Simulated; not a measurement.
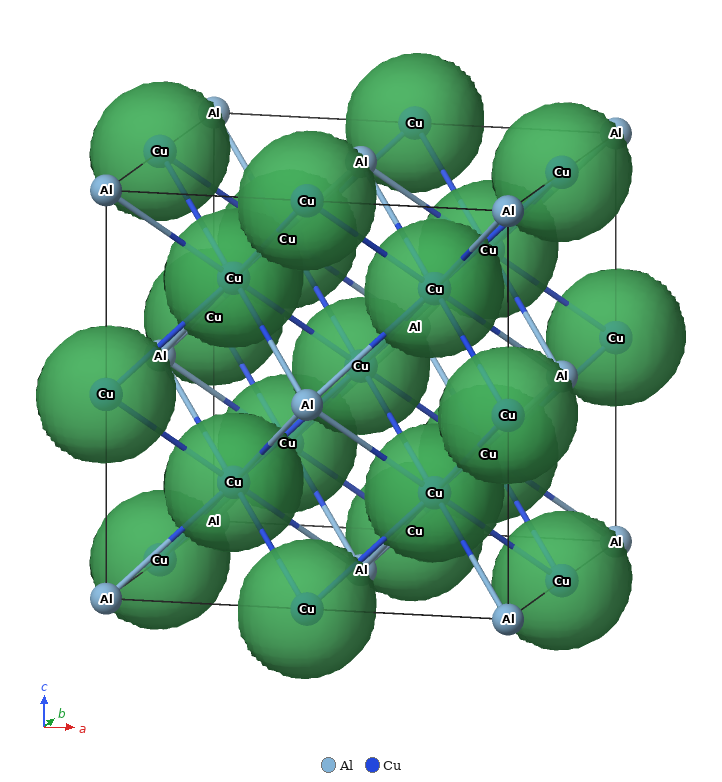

Figure. AlCu₃. Isosurface of the valence electron density at 0.5 e/Å³ (green), seen slightly off an axis. Sticks mark near contacts.

Space group Fm-3m; a cell that goes back to a database of computed crystals (as listed there, or changed since), not necessarily the ambient phase; computed without spin polarisation.

Theory: DFT LDA, scalar-relativistic, plane waves, PAW.

The density is the valence pseudo-density of a PAW calculation; it isn't the true density close to the nuclei.

Q: What does this surface tell about the bonding?

A: At this value the density breaks into separate islands; it holds about 85 % of the electrons treated as valence (semicore included). It bridges none of the near contacts. It is pinched off along the shortest Cu–Cu (2.47 Å) and Al–Cu (2.47 Å) contacts. On the grid the lowest density along these lines, outside the cores, is 0.32 e/Å³ (Cu–Cu, 2.47 Å) and 0.25 e/Å³ (Al–Cu, 2.47 Å).

Q: Metal or insulator at this level of theory?

A: It is metallic or semimetallic at this level of theory: no gap opens.

Run time: the LDA cell relaxation behind this (4 atoms in its input) took 50 s of wall time on one thread of Intel Xeon at 2.7 GHz, with a peak memory of 0.42 GiB. Command: `dft run input.yaml --threads 1 --pin off --max-ram 2560MiB --backend cpu --events-out ev --progress --plain --runs-dir out`. The host was shared, and the program was a development build.
